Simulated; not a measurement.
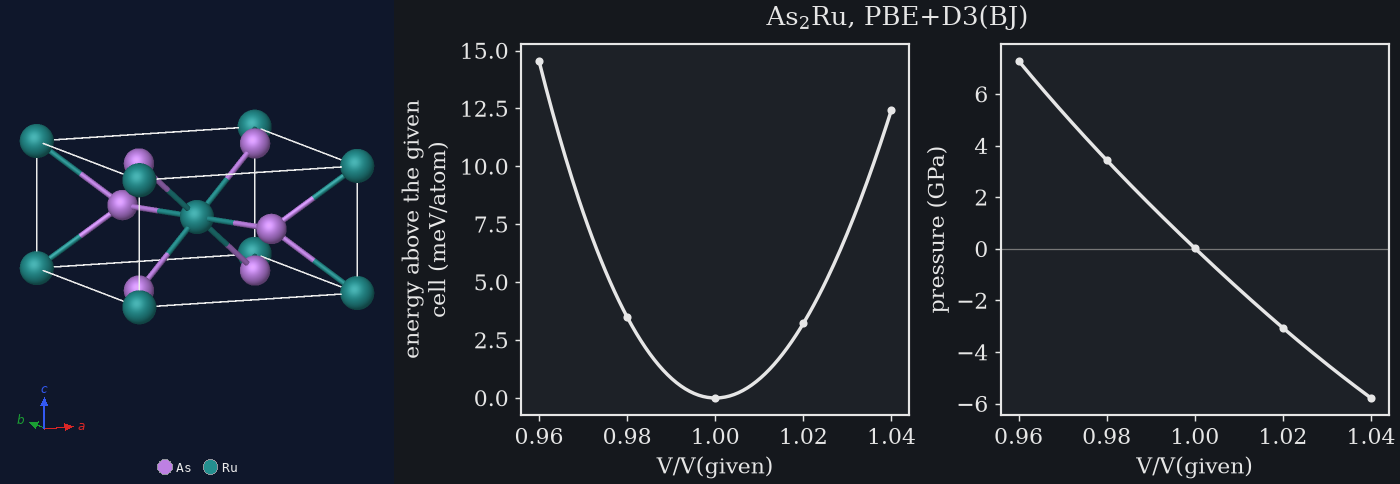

Method: plane-wave density functional theory, PAW datasets, Gaussian smearing 0.05 eV: equation of state, the given zero-pressure cell scaled in volume with shape and atoms relaxed. Level: PBE with D3(BJ), no spin polarisation. The state reached is without moments.

exact exchange fraction 0; fraction rule fixed; exchange screening 0 1/Å; wave cutoff 420 eV; k mesh 4×4×8.

Cell as given: a = 5.436 Å, b = 6.180 Å, c = 2.968 Å, α = 90.00°, β = 90.00°, γ = 90.00°; 6 atoms.

Caption: Energy above the given cell and pressure against V/V(given) for As₂Ru, space group Pnnm (No. 58). The conventional cell is drawn beside the plot.

V(given) is 16.62 Å³/atom.

The energy above the given cell is 14.56 meV/atom at V/V(given) 0.96 and 12.44 meV/atom at 1.04; the lowest computed point is at V/V(given) 1.00 (0.00 meV/atom), and no other minimum shows. The pressure falls from 7.29 GPa at V/V(given) 0.96 to −5.78 GPa at 1.04, and changes sign near 1.00. The bulk modulus is 162 GPa. The bulk modulus pressure slope is 4.76. The gap on the k mesh is 0.498 eV.

Caveats: a gap on the mesh alone may be smaller or close between its points.

Time and hardware: 5 of the runs behind this (inputs of 6 atoms) took 8.9 to 18 s of wall time each (median 16 s), on 4 threads of Arm Neoverse V1. Launch command: `dft run input.yaml --threads 4 --pin off --max-ram 8192MiB --backend cpu --events-out ev --progress --plain --runs-dir out`. The hosts were shared with other jobs. The program was a development build.
